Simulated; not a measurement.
**AgO: densities and their changes**

Space group C2/c; not relaxed (largest force 0.7 eV/Å); the calculation finds a residual pressure of about 5 GPa at this fixed cell. It comes out metallic at this level (no spin, no Hubbard term), which in such compounds can be an artefact.

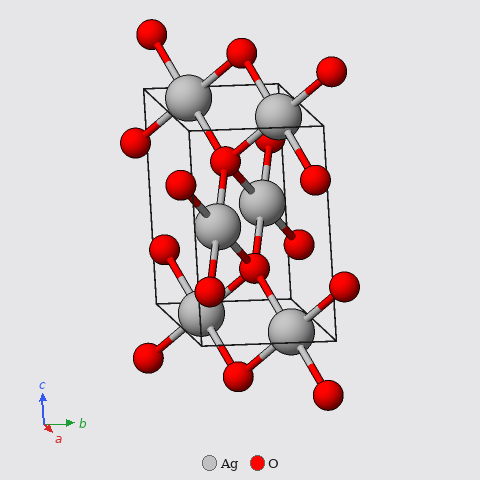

The conventional cell.

```xyz
8
Lattice="5.8520 0.0000 0.0000 0.0000 3.4780 0.0000 -1.6524 0.0000 5.2407" Properties=species:S:1:pos:R:3 pbc="T T T"
Ag    1.4630    0.8695    0.0000
Ag    4.3890    2.6085    0.0000
Ag    0.6368    2.6085    2.6203
Ag    3.5628    0.8695    2.6203
O    -0.4131    0.2922    1.3102
O     2.5129    2.0312    1.3102
O    -1.2393    3.1858    3.9305
O     1.6867    1.4468    3.9305
```

Level of theory: DFT PBE, scalar-relativistic, plane waves, PAW.

Core electrons are frozen (PAW), so the maps are meaningful between the atoms, not at the nuclei.

### 1. Bonding charge

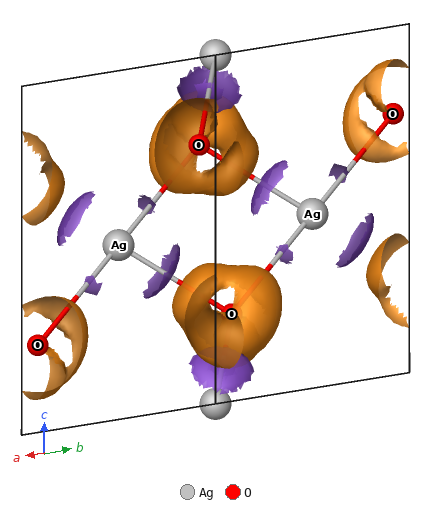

Deformation density (self-consistent density less superposed neutral spherical atoms): orange surfaces at +0.08 and purple ones at −0.08 e/Å³, in the conventional cell seen along [110] (the regions close to the nuclei are left out). Cores are masked to 0.9 Å (Ag) and 0.6 Å (O).

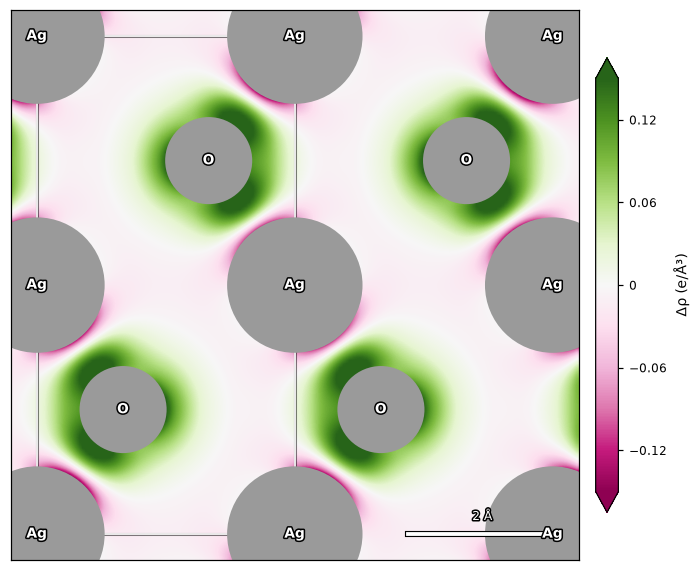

Also shown: a map on the (101̄) plane of the conventional cell, with grey discs over the atomic cores.

> Describe the bonding charge.

Ag–O (2.04 Å): Δρ is −0.006 e/Å³ at the midpoint (close to a masked core, so read it with care).
Ag–Ag (3.25 Å): Δρ is about zero at the midpoint (this contact isn't in the plane drawn).
Over the whole cell, outside the masked cores, the largest gain, 0.18 e/Å³, lies 0.7 Å from an oxygen nucleus and 1.4 Å from a silver one, and the largest loss lies at the edge of the masked core of Ag.
The rearranged charge, half the integral of |Δρ|, is about 0.20 e an atom.
Bader charges: Ag +0.86 and O −0.86 e.

### 2. One group of states

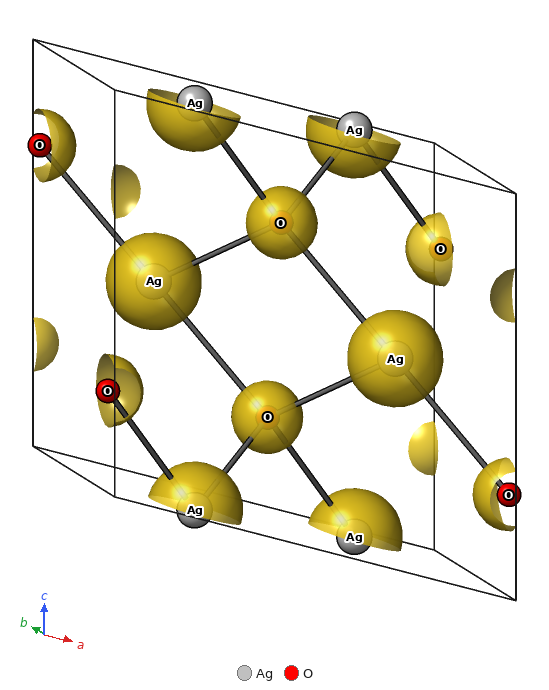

Density of the Kohn–Sham states from −7.0 to +1.0 eV about the Fermi level (a separate group of bands that crosses the Fermi level), scaled to one electron a cell: yellow surface at 0.08 1/Å³, in the conventional cell seen slightly off an axis.

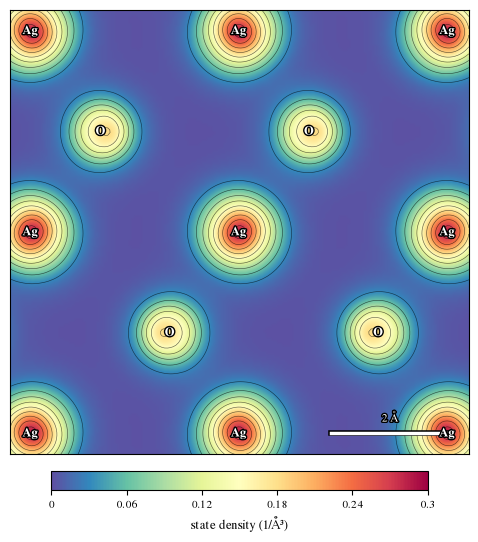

Also shown: a map on the (101̄) plane of the conventional cell.

> What is the character of these states?

Löwdin projections on the PAW files' atomic orbitals give Ag 4d (60 %) and O 2p (35 %).
In space (atomic cells sized by Bader volumes) the density divides as Ag about 65 % and O about 35 %.
It nearly vanishes midway along the shortest Ag–Ag contact.
The group holds 32 electrons when full, in the cell of the calculation (4 atoms).

### 3. Taking out a sublattice

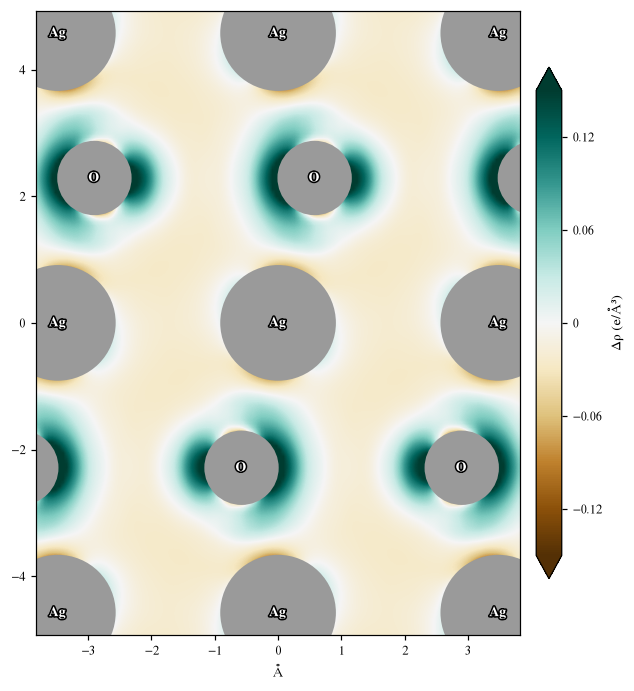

Density of the crystal less the densities of its Ag sublattice and of the rest (O), each computed alone with the atoms in place (the rest with spin, the Ag sublattice without): a map on the (101) plane of the conventional cell, with grey discs over the atomic cores. Cores are masked to 0.9 Å (Ag) and 0.6 Å (O).

> Which way does charge flow, and where does it go?

Over the whole cell, outside the masked cores, the largest gain lies at the edge of the masked core of O, and the largest loss lies at the edge of the masked core of Ag.
- About 0.4 e is rearranged for each Ag atom.
- By Bader's partition Ag carries +0.86 e, so it gives electrons to the rest.

> How much energy binds the Ag sublattice to the rest, with both frozen?

E(crystal) − E(Ag sublattice) − E(rest) is −3.4 eV for each Ag atom (negative: bound). The references are the frozen sublattices, not the elements, so this isn't a formation energy. A moment in a sublattice run without spin would make it less negative.

### 4. Putting it together

Charge passes from Ag (Pauling electronegativity 1.93) to O (3.44), the direction that the scale predicts; the Bader charges fall short of whole formal charges, as they usually do.

Run times: 4 timed runs behind this (inputs of 2 to 4 atoms) took 25 to 86 s of wall time each, on one thread of Arm Neoverse N1. Launch command: `dft run input.yaml --threads 1 --pin off --max-ram 2560MiB --backend cpu --events-out ev --progress --plain --runs-dir out`. The hosts were shared, and the program was a development build.
